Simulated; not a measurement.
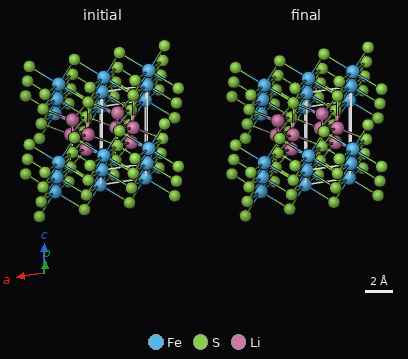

The structure of a crystal of Li$_{2}$FeS$_{2}$ (set up in P-3m1) before (left) and after (right) a relaxation, at one scale.

A ball-and-stick model of the cell of the calculation, repeated 2 × 2 × 1 with one cell outlined, seen from a free direction.

The run lets cell and atoms move.

Level of theory: Kohn-Sham DFT of a periodic cell, PBEsol, built-in PAW.

Input file:
```yaml
crystal:
  lattice:
    - [3.8055859341, 0.0, 0.0]
    - [-1.902792967, 3.2957340952, 0.0]
    - [0.0, 0.0, 6.084922]
  atoms:
    - { symbol: Fe, position: [0.0, 0.0, 0.0], spin: 3.0 }
    - { symbol: S, position: [0.6666666667, 0.3333333333, 0.224073] }
    - { symbol: S, position: [0.3333333333, 0.6666666667, 0.775927] }
    - { symbol: Li, position: [0.6666666667, 0.3333333333, 0.640838] }
    - { symbol: Li, position: [0.3333333333, 0.6666666667, 0.359162] }
hamiltonian:
  xc: pbesol
  pseudopotentials: { kind: paw }
magnetization:
  spin_polarized: true
kpoints:
  mp_grid: { grid: [8, 8, 5] }
scf:
  occupations: { method: fermi_dirac, width: 0.05 }
output:
  forces: true
  stress: true
  eigenvalues: true
relax:
  f_tol: 0.01
  max_steps: 40
  cell: { stress_tol: 0.05 }
```

Launched with:
```bash
dft run input.yaml --threads 2 --pin off --max-ram 5632MiB --backend cpu --events-out ev --progress --plain --runs-dir out
```

**Describe what moved and what it gained.**

The energy falls by 7.4 meV per atom in 3 accepted moves (4 points after the start). The largest force component goes from 0.19 to 0.003 eV/Å. The pressure goes from −2.94 to 0.02 GPa. The SCF was repeated once at an unchanged geometry on a basis and grid sized afresh for the cell, which shifted the energy by 0.1 meV per atom at most. The largest moves relative to the cell, 0.022 Å, are those of Li atoms. Largest moves by element: Li 0.022 Å, S 0.013 Å. Fe stays in place. Cell: a = b 3.806 → 3.733 Å (−1.9 %), c 6.085 → 6.036 Å (−0.8 %). Volume −4.5 %. Among the contacts that change: Fe–S 2.586 → 2.538 Å, Li–S 2.536 → 2.506 Å, Li–S 2.346 → 2.317 Å. The space group stays P-3m1 (No. 164).

Limits of the set-up: only the magnetic order of this start and cell was tried (total moment 4.0 μB per cell).

The PBEsol cell relaxation behind this (5 atoms in its input) took 29 s of wall time on 2 threads of Arm Neoverse V2, with a peak memory of 0.45 GiB. The host was shared, and the program was a development build.
